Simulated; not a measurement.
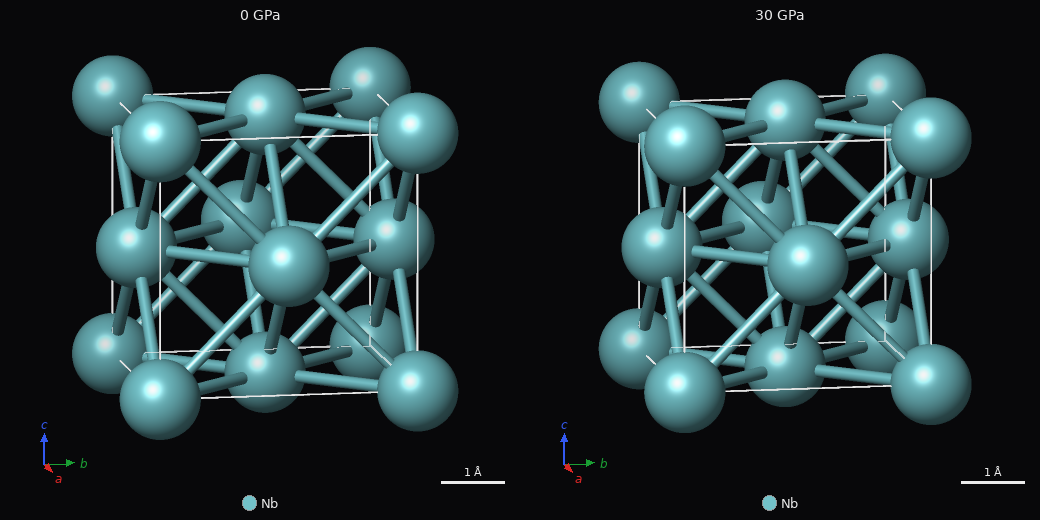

Nb, face-centred cubic (Cu type), space group Fm-3m (No. 225), relaxed (cell and atoms) under a series of hydrostatic pressures; the conventional cell is drawn at the lowest and the highest, to one scale (sticks follow a distance rule). The start was a structure as deposited in the Crystallography Open Database. This isn't the form of Nb at room conditions, which is bcc.

Alike in all runs: unnamed code; functional PBEsol; potentials built-in PAW; cutoff 420 eV; k mesh 11 × 11 × 11 on the run's cell of 1 atom; occupations fermi-dirac, width 0.05 eV; no spin polarisation; no spin-orbit coupling.

| pressure (GPa) | volume (Å³/atom) | a (Å) |
| --- | --- | --- |
| 0.0 | 18.080 | 4.166 |
| 2.0 | 17.881 | 4.151 |
| 5.0 | ? | ? |
| 10.0 | 17.172 | 4.095 |
| 20.0 | 16.430 | 4.036 |
| 30.0 | 15.813 | 3.984 |

Q: What equation of state do the given rows imply, and what volume does it predict for the missing row?

A: The fit gives V0 = 18.08 Å³/atom, B0 = 176 GPa and B0′ = 3.6, which puts the volume at 5.0 GPa at 17.60 Å³/atom. The run gave volume 17.600 Å³/atom; a 4.129 Å.

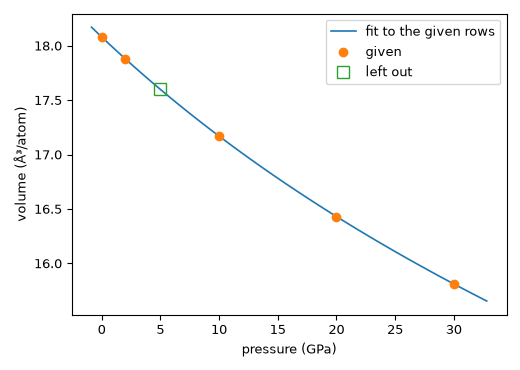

Volume against pressure, with the fit. The structure was kept in its own symmetry, so a change to another phase within this range wouldn't be seen.

Caveat: the plane-wave basis is chosen anew once the cell has moved, so the energies of steps on either side of that aren't comparable.

Run times: 6 timed runs behind this (PBEsol cell relaxation) took 1.5 to 1.9 s of wall time each (median 1.7 s), on 2 threads of Intel Xeon 6975P-C (Granite Rapids). Launch command: `dft run input.yaml --threads 2 --pin off --max-ram 5632MiB --backend cpu --events-out ev --progress --plain --runs-dir out`. The hosts were shared, so the times are rough. The program was a development build.
